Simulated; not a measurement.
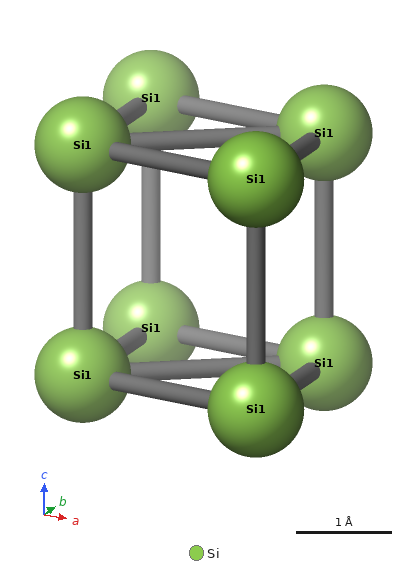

Reference structure: a symmetric starting cell of Si. A ball-and-stick model of the cell of the calculation, seen from a free direction.

Computed with DFT PBE, scalar-relativistic, plane waves, PAW. (plane-wave cutoff 420 eV; k-point mesh 18 × 18 × 16; occupations gaussian; smearing width 0.1 eV; no spin polarisation)

Now this is done to it. The cell is strained by +5.3 % along c and −0.7 % across it (volume +3.7 %), the atoms keeping their fractional coordinates. No relaxation follows. The starting cell wasn't computed here and needn't be at equilibrium, so pressure and forces aren't due to the change alone.

The input:
```yaml
crystal:
  lattice:
    - [2.6009935655, 0.0, 0.0]
    - [-1.3004967828, 2.2525265028, 0.0]
    - [0.0, 0.0, 2.5959366497]
  atoms:
    - { symbol: Si, position: [0.0, 0.0, 0.0] }
basis:
  ecutwfc: 420
kpoints:
  mp_grid: { grid: [18, 18, 16] }
hamiltonian:
  xc: pbe
scf:
  occupations: { method: gaussian, width: 0.1 }
output:
  forces: true
  stress: true
  eigenvalues: true
```

Command:
```bash
dft run input.yaml --threads 1 --pin off --max-ram 1331MiB --backend cpu --events-out ev --progress --plain --runs-dir out
```

> What is the effect?

Some distances before and after: Si–Si 2.466 → 2.596 Å, Si–Si 2.621 → 2.601 Å. The space group stays P6/mmm (No. 191). The pressure is −0.7 GPa (not all of it need come from the change, since the unchanged cell can be under pressure at this level too). The principal stresses (compression positive) are −10.6 GPa along c and 4.3 GPa across it. All forces vanish by symmetry.

Drawn alike, the variant:

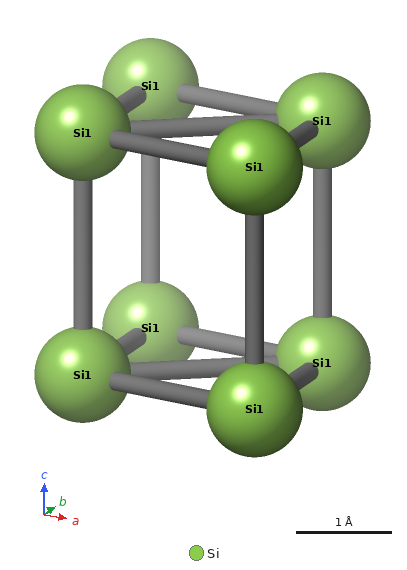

Run time: the PBE single point behind this took 5.5 s of wall time on one thread (processor not recorded). The program was a development build.
